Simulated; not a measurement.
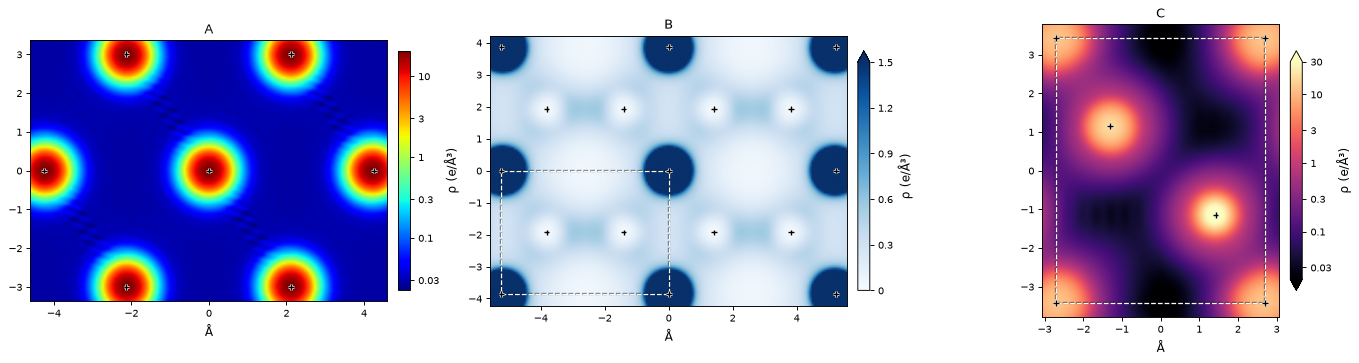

The valence charge density (pseudo) of 3 systems, each on a plane through atoms (crosses mark nuclei in the plane).

The calculation used Kohn-Sham DFT of a periodic cell, PBEsol, built-in PAW.

System 1: FeSi2, the (110) plane of the conventional cell. Space group P4/mmm; computed pressure about −12 GPa in this cell; the program warned that a starting moment wasn't kept; spin-polarised.

```xyz
3
Lattice="2.7366 0.0000 0.0000 0.0000 2.7366 0.0000 0.0000 0.0000 5.2286" Properties=species:S:1:pos:R:3 pbc="T T T"
Fe    0.0000    0.0000    0.0000
Si    1.3683    1.3683    3.8169
Si    1.3683    1.3683    1.4117
```

System 2: Na, the (11̄0) plane of the conventional cell. Space group Im-3m.

System 3: TePtSe, the (110) plane of the conventional cell. Space group P3m1; a cell that goes back to a database of computed crystals (as listed there, or changed since), not necessarily the ambient phase; not relaxed (largest force 0.5 eV/Å); computed pressure about −6 GPa in this cell.

```xyz
3
Lattice="3.9591 0.0000 0.0000 -1.9795 3.4287 0.0000 0.0000 0.0000 5.4127" Properties=species:S:1:pos:R:3 pbc="T T T"
Pt    0.0000    2.2858    5.3721
Te    0.0000    0.0000    1.3673
Se    1.9796    1.1429    4.0861
```

Match each panel to its system.

Answer. Panel A is system 2, Na: the plane holds Na. Na–Na (3.68 Å): the density is about 0.03 e/Å³ at the midpoint. Panel B is system 1, FeSi2: the plane holds Fe and Si. Fe–Si (2.40 Å): ρ at the midpoint is about 0.43 e/Å³. Panel C is system 3, TePtSe: the plane holds Pt, Te and Se. Pt–Se (2.62 Å): ρ at the midpoint is about 0.47 e/Å³.

Time and hardware: 3 timed runs behind this (PBEsol single point) needed 1.9 to 8 s of wall time each, on one thread of Intel Xeon at 2.3 GHz. Launch command: `dft run input.yaml --threads 1 --pin off --max-ram 3584MiB --backend cpu --events-out ev --progress --plain --runs-dir out`. The hosts were shared with other jobs. The program was a development build.
